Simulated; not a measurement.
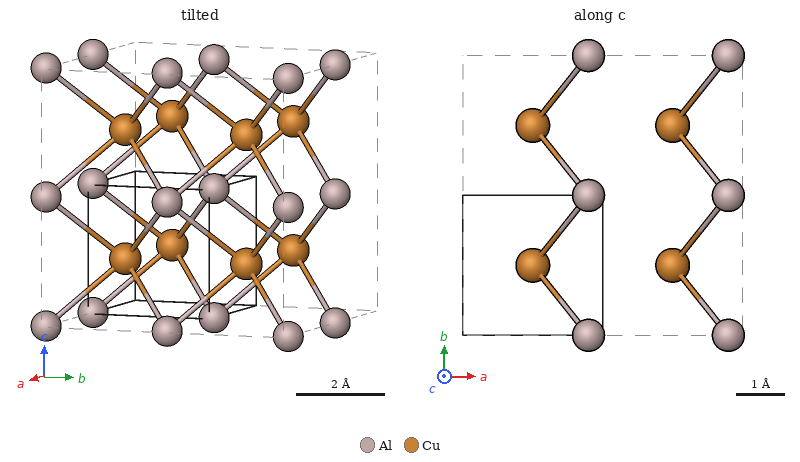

Crystal structure, ball-and-stick style, seen slightly off an axis and along the c axis. Solid lines give the simulation cell, repeated here 2×2×2 times.

The run was set up as follows:
```yaml
crystal:
  lattice:
    - [2.9568445749, 0.0, 0.0]
    - [0.0, 2.9568445749, 0.0]
    - [0.0, 0.0, 2.9568445749]
  atoms:
    - { symbol: Al, position: [-0.1014595094, 0.0, 0.0] }
    - { symbol: Cu, position: [0.5, 0.5, 0.5] }
basis:
  ecutwfc: 500
kpoints:
  mp_grid: { grid: [20, 20, 20] }
hamiltonian:
  xc: r2scan
scf:
  occupations: { method: gaussian, width: 0.15 }
output:
  forces: true
  stress: true
  eigenvalues: true
```
Run as:
```sh
dft run input.yaml --threads 2 --pin off --max-ram 5120MiB --backend cpu --events-out ev --progress --plain --runs-dir out
```

Method used: DFT r2SCAN, scalar-relativistic, plane waves, PAW. It ran with a 500 eV plane-wave basis, a 20×20×20 k-point mesh, Gaussian smearing of 0.15 eV, no spin polarisation.

### Does it come out as a metal, or with a gap?

No gap: in this calculation bands cross the Fermi level.

### How far is the cell from zero pressure?

The computed pressure is 4.7 GPa (compressed: it would expand). The stress isn't hydrostatic: its largest component is 6.1 GPa in size.

The cell started as a structure listed in the Materials Project. The cell was then strained or its atoms displaced on purpose. It went into a calculation with the program.

At this level of theory the run's own cell isn't at rest (compressed, at 5 GPa and forces up to 1.4 eV/Å), so its distances can differ from those at equilibrium, the more so the softer the solid.

Time and hardware: the r2SCAN single point behind this (2 atoms in its input) needed 31 s on 2 threads of Arm Neoverse V1, with a peak memory of 0.71 GiB. The host was shared, so the time is rough. The program was a development build.
